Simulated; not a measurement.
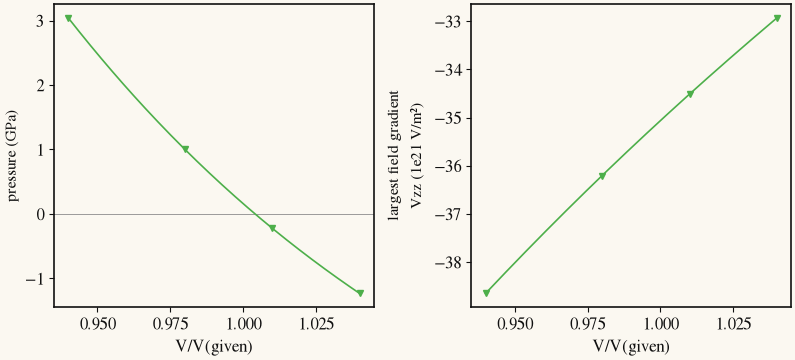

The plot gives the computed pressure and largest field gradient Vzz against V/V(given) for HgBr, space group I4/mmm (No. 139).

The given structure:
```cif
data_structure
_symmetry_space_group_name_H-M 'P 1'
_symmetry_Int_Tables_number 1
_cell_length_a 6.4631
_cell_length_b 6.4631
_cell_length_c 6.4631
_cell_angle_alpha 137.737
_cell_angle_beta 137.737
_cell_angle_gamma 61.306
_cell_volume 120.74
loop_
_atom_site_label
_atom_site_type_symbol
_atom_site_fract_x
_atom_site_fract_y
_atom_site_fract_z
_atom_site_occupancy
Hg1 Hg 0.10800 0.10800 0.00000 1
Hg2 Hg 0.89200 0.89200 0.00000 1
Br1 Br 0.35800 0.35800 0.00000 1
Br2 Br 0.64200 0.64200 0.00000 1
```

Method: periodic Kohn-Sham DFT of a crystal at fixed atoms, scaled to the stated factor times the given cell; pressure positive in compression. Level: PBEsol, no spin-orbit coupling.

- method: frozen-core PAW
- relativity: scalar
- k mesh: 7×7×7
- occupations: Fermi–Dirac
- smearing width: 0.02 eV
- wave cutoff: 420 eV
- PAW set: soft_2

V(given) is 30.18 Å³/atom.

Read off the course of the pressure.

Answer. It falls from 3.040 GPa at V/V(given) 0.94 to −1.233 GPa at 1.04, and changes sign near 1.00.

Read off the course of the largest field gradient Vzz.

Answer. It rises from −38.651 1e21 V/m² at V/V(given) 0.94 to −32.931 1e21 V/m² at 1.04.

Caveats: PAW files made with PBE; field gradient without spin-orbit coupling on heavy atoms; no spin-orbit coupling on heavy atoms; the atomic fractions, and in a volume scan the shape, are frozen while scaling, which makes layered, chain and framework solids too stiff.

The computed values:

```csv
V/V(given),pressure (GPa),largest field gradient Vzz (1e21 V/m²)
0.94,3.040,-38.651
0.98,1.002,-36.204
1.01,-0.222,-34.513
1.04,-1.233,-32.931
```

Timing: 4 timed runs behind this (inputs of 4 atoms) took 9.9 to 13 s of wall time each, on one thread of Arm Neoverse V1. Launch command: `dft run input.yaml --threads 1 --pin off --max-ram 4096MiB --backend cpu --events-out ev --progress --plain --runs-dir out`. The hosts were shared with other jobs. The program was a development build.
